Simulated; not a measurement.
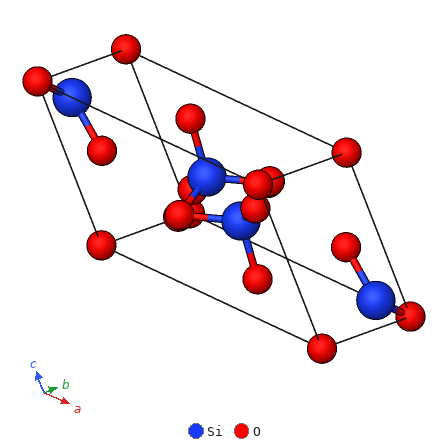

System: SiO₂, space group Imma (No. 74). The picture shows the cell.

Structure:
```xyz
12
Lattice="-2.6317 4.7982 4.4553 2.6317 -4.7982 4.4553 2.6317 4.7982 -4.4553" Properties=species:S:1:pos:R:3 pbc="T T T"
Si    0.0000    0.8153    7.5289
Si    0.0000    5.6135    1.3818
Si    2.6317    3.9830   -3.0736
Si    2.6317   -0.8153    3.0736
O     2.6317   -2.3991    3.4050
O     0.0000    7.1974    1.0503
O     1.3159    5.2082    2.2277
O     1.3159    4.3883   -2.2277
O     1.3159   -0.4099    2.2277
O    -1.3159    5.2082    2.2277
O     0.0000    0.0000    0.0000
O     0.0000    4.7982    0.0000
```

How it was computed, with an electronic-structure code: Born effective charges by linear response at the zone centre, in units of the proton charge, Cartesian axes of the given cell; DFT, PBEsol, plane waves, PAW. Level: PBEsol, no spin polarisation.

- periodic directions: 3
- potentials: PAW
- wave cutoff: 420 eV
- k mesh: 4×4×4

What does the calculation give for the mean Born effective charge of each atom? The cases: Si 1; Si 2; Si 3; Si 4; O 1; O 2; O 3; O 4; O 5; O 6; O 7; O 8.

Si 1, Si 2, Si 3 and Si 4 share the largest size, 3.32 e, and the charges add up to 0.00 e. O 1 and O 2 are equally anisotropic; for O 1: its diagonal components run from −2.78 to −0.98 e.

```tsv
atom	mean Born effective charge (e)	Born charge xx (e)	Born charge zz (e)
Si 1	3.32	3.425	3.323
Si 2	3.32	3.425	3.323
Si 3	3.32	3.425	3.323
Si 4	3.32	3.425	3.323
O 1	-1.61	-1.058	-0.983
O 2	-1.61	-1.058	-0.983
O 3	-1.64	-2.410	-1.499
O 4	-1.64	-2.410	-1.499
O 5	-1.64	-2.410	-1.499
O 6	-1.64	-2.410	-1.499
O 7	-1.74	-0.973	-2.666
O 8	-1.74	-0.973	-2.666
```

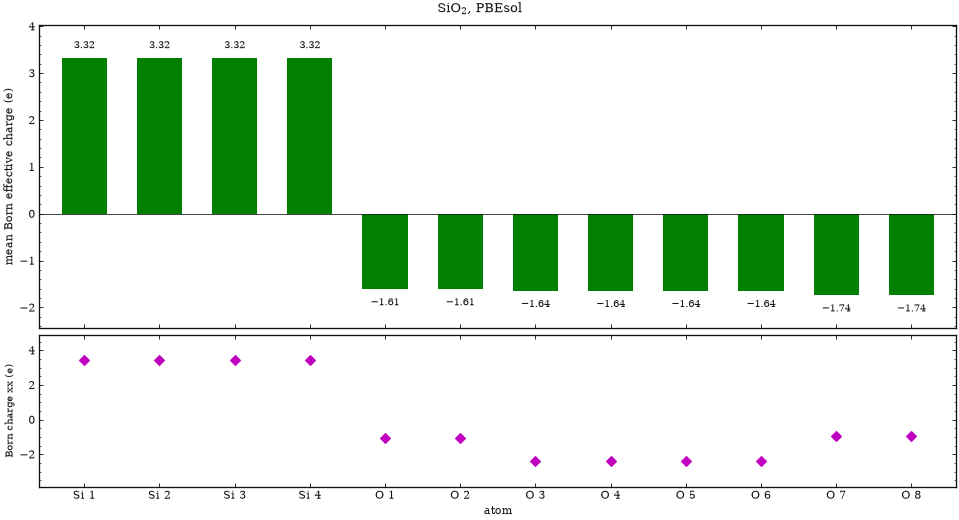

Keep in mind: empty bands loosely converged; reference bands not vouched for.

Run time: the PBEsol phonon run behind this needed 60 s (wall time) on one NVIDIA H100 GPU, with 2 threads of AMD EPYC 7R13 (Zen 3). The host was shared, so the time is rough. The program was a development build.
